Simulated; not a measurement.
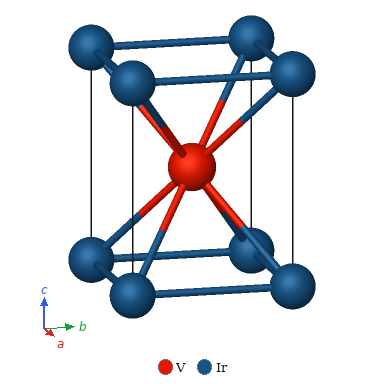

System: VIr, space group P4/mmm (No. 123). The picture shows the cell.

The given structure:
```
CELL_PARAMETERS angstrom
2.76974 0.00000 0.00000
0.00000 2.76974 0.00000
0.00000 0.00000 3.65100
ATOMIC_POSITIONS crystal
V 0.50000 0.50000 0.50000
Ir 0.00000 0.00000 0.00000
```

Computed with an electronic-structure code: several magnetic starts of one crystal ranked at fixed atoms, signs over the magnetic atoms (u up, d down); plane-wave DFT of a periodic cell. Level: r2SCAN.

cell charge 0 e; exact exchange fraction 0; potentials PAW default; wave cutoff 500 eV; k mesh 16x16x12; occupation rule Gaussian; occupation width 0.1 eV.

Predict the energy above the lowest of each magnetic start. The cases: non-magnetic; parallel large.

Among these starts the lowest is parallel large; non-magnetic is 4.574 meV/atom higher.

```
magnetic start  energy above the lowest (meV/atom)  largest site moment (μB)    final order
  non-magnetic                               4.574                     0.000   non-magnetic
parallel large                               0.000                     0.712  ferromagnetic
```

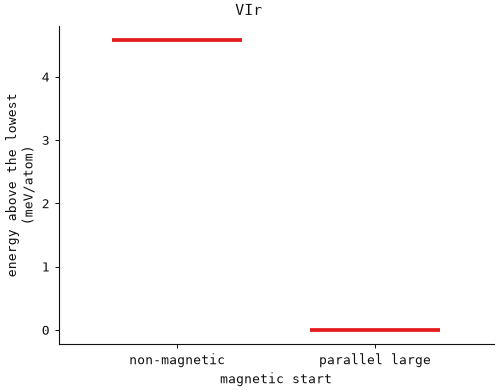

Caveats: not tested for a lower state; the state may not be the lowest.

Cost: of two timed runs behind this (r2SCAN single point; inputs of 2 atoms), the shorter took 19 s of wall time and the longer 90 s, on one thread of AMD EPYC 7B13 (Zen 3). Launch command: `dft run input.yaml --threads 1 --pin off --max-ram 2560MiB --backend cpu --events-out ev --progress --plain --runs-dir out`. The hosts were shared, and the program was a development build.
